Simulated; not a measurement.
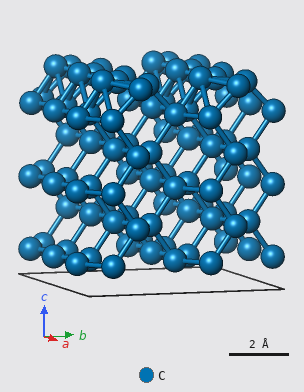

This is the input geometry for a constrained relaxation of a slab of composition C (cut from the Fd-3m phase). The picture is a ball-and-stick view of the 3 × 2 repeat of the cell, outlined in the plane, without the vacuum, seen slightly off an axis.

Case: C put at a hollow C-C-C site. The slab is the (1 1 0) face of C with C on it. 6 atoms are held fixed.

The calculation used an electronic-structure code, DFT PBEsol, scalar-relativistic, plane waves, PAW.

The input:
```yaml
crystal:
  lattice:
    - [2.5129226041, 0.0, 0.0]
    - [0.0, 3.5538092279, 0.0]
    - [0.0, 0.0, 25.2823065103]
  atoms:
    - { symbol: C, position: [0.5, 0.0, 0.3362035025] }
    - { symbol: C, position: [0.0, 0.25, 0.3362035025] }
    - { symbol: C, position: [0.0, 0.5, 0.3859007602] }
    - { symbol: C, position: [0.5, 0.75, 0.3859007602] }
    - { symbol: C, position: [0.5, 0.0, 0.4355980179] }
    - { symbol: C, position: [0.0, 0.25, 0.4355980179] }
    - { symbol: C, position: [0.0, 0.5012213657, 0.4850750696] }
    - { symbol: C, position: [0.5, 0.7487786343, 0.4850750696] }
    - { symbol: C, position: [0.5, 0.0097937661, 0.5360759102] }
    - { symbol: C, position: [0.0, 0.2402062339, 0.5360759102] }
    - { symbol: C, position: [0.0, 0.52961673, 0.5777788144] }
    - { symbol: C, position: [0.5, 0.72038327, 0.5777788144] }
    - { symbol: C, position: [0.5, 0.2598722433, 0.584898418], spin: 2.0 }
basis:
  ecutwfc: 420
kpoints:
  mp_grid: { grid: [11, 8, 1] }
hamiltonian:
  xc: pbesol
scf:
  occupations: { method: gaussian, width: 0.05 }
output:
  forces: true
  eigenvalues: true
  populations: true
  write_density: true
  write_potential: true
  elf: true
  volumetric_format: npy
magnetization:
  spin_polarized: true
relax:
  adjacent_minimum: "off"
  f_tol: 0.03
  max_steps: 70
  constraints: [{ sites: [0, 1, 2, 3, 4, 5] }]
efield:
  axis: 3
  dipole_correction: true
  ramp_width: 0.04
```

Launched with:
```bash
dft run input.yaml --threads 1 --pin off --max-ram 2560MiB --backend cpu --events-out ev --progress --plain --runs-dir out
```

Q: What does the optimiser find from here?

A: After 11 accepted moves (12 points after the start) the energy has fallen by 7.846 eV per cell of the calculation. Largest force component left free by the constraints: 8.3 eV/Å at the start, 0.0078 eV/Å at the end. The line search rejected the trial step at point 8 of the run, counted from 0. The largest move is that of C13, 1.31 Å at 32° to the normal (+c side). The lattice vectors keep their values. Some distances before and after: C12–C13 1.646 → 2.649 Å, C10–C13 1.763 → 2.755 Å, C9–C13 1.521 → 2.386 Å, C11–C13 1.591 → 2.263 Å. New near contacts form, among them: C12–C13 (another periodic image) (1.93 → 1.53 Å). Near contacts open, among them: C10–C13 (1.76 → 2.75 Å), C11–C13 (1.59 → 2.26 Å), C12–C13 (1.65 → 2.65 Å), C9–C13 (1.52 → 2.39 Å). Among the angles between lasting bonds that change: C11–C12–C11 123.3° → 108.2°, C7–C10–C11 100.0° → 110.6°, C9–C10–C9 113.8° → 109.4°. The program noted that the starting moments weren't kept. The run may lie on a higher electronic state than the lowest, so the end point isn't shown to be the ground-state structure.

History of the run:

| step | E − E(0), meV/atom | largest force component, eV/Å | note |
| --- | --- | --- | --- |
| 0 | 0.00 | 8.3180 |  |
| 1 | -128.77 | 6.6182 |  |
| 2 | -289.10 | 6.3372 |  |
| 3 | -434.80 | 5.6312 |  |
| 4 | -539.23 | 2.6416 |  |
| 5 | -569.81 | 0.9717 |  |
| 6 | -582.56 | 2.0911 |  |
| 7 | -596.49 | 0.9797 |  |
| 8 | -595.74 | 1.1889 | rejected |
| 9 | -603.02 | 0.2595 |  |
| 10 | -603.53 | 0.1016 |  |
| 11 | -603.56 | 0.0324 |  |
| 12 | -603.56 | 0.0078 |  |

After the run, drawn alike:

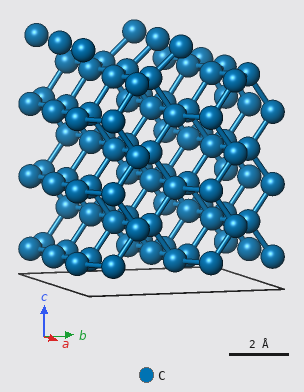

Limits of the set-up: the periodic images lie only 2.5 Å apart, so the values are limited by the cell's size.

The PBEsol relaxation behind this (13 atoms in its input) took 28 min (wall time) on one thread of Arm Neoverse V2, with a peak memory of 1.2 GiB. The host was shared, and the program was a development build.
